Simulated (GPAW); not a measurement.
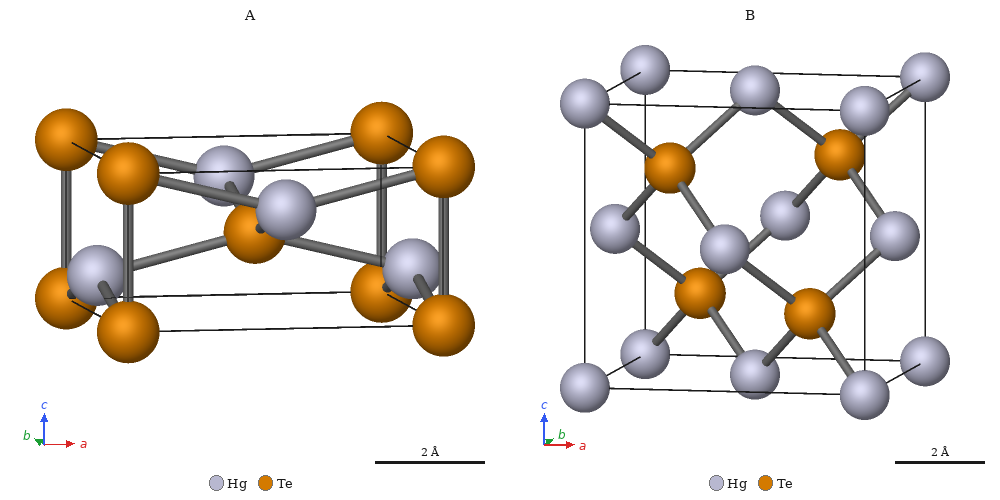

Two structures of HgTe, each relaxed (cell and atoms) at zero pressure; conventional cells in solid outline, small ones repeated, each panel with its own scale. Alike in all runs: GPAW 26.7.0; functional PBEsol; dispersion D4; potentials PAW data sets generated in the run's folder for this functional; cutoff 600 eV; occupations fermi-dirac, width 0.05 eV; no spin polarisation; no spin-orbit coupling. The k meshes have like spacings.

Question: Name the structure in each panel.

Answer: A: 4 atoms a cell on a body-centred tetragonal lattice, I-4m2; B: zinc blende type, F-43m.

Question: Which of these is lowest in energy, and how far above it do the others lie?

Answer: B, then A (+60 meV/atom), static energies at zero smearing.

Question: Could pressure favour another of these structures?

Answer: A is denser (26.0 against 33.7 Å³/atom), so pressure favours it. Setting PΔV equal to ΔE at fixed volumes gives a first estimate of 1.2 GPa for the crossing; compression of both forms, other phases and heat would move it.

Question: Collect the results in a table.

Answer:
| panel | space group | E − E(lowest) (meV/atom) | volume (Å³/atom) |
| --- | --- | --- | --- |
| B | F-43m | 0 | 33.7 |
| A | I-4m2 | 60 | 26.0 |

The starts are database entries or structure types tried for this composition, and the most stable form need not be among them.

Caveat: later steps reuse the first step's grids; spin-orbit coupling is left out, which matters for Hg, if less for volumes and forces than for levels.

Run times: of two timed runs behind this (PBEsol+D4 cell relaxation; inputs of 2 atoms), the shorter took 83 s of wall time and the longer 9.2 min, on one thread of Arm Neoverse V2 or Intel Xeon Platinum 8375C (Ice Lake). The hosts were shared with other jobs.
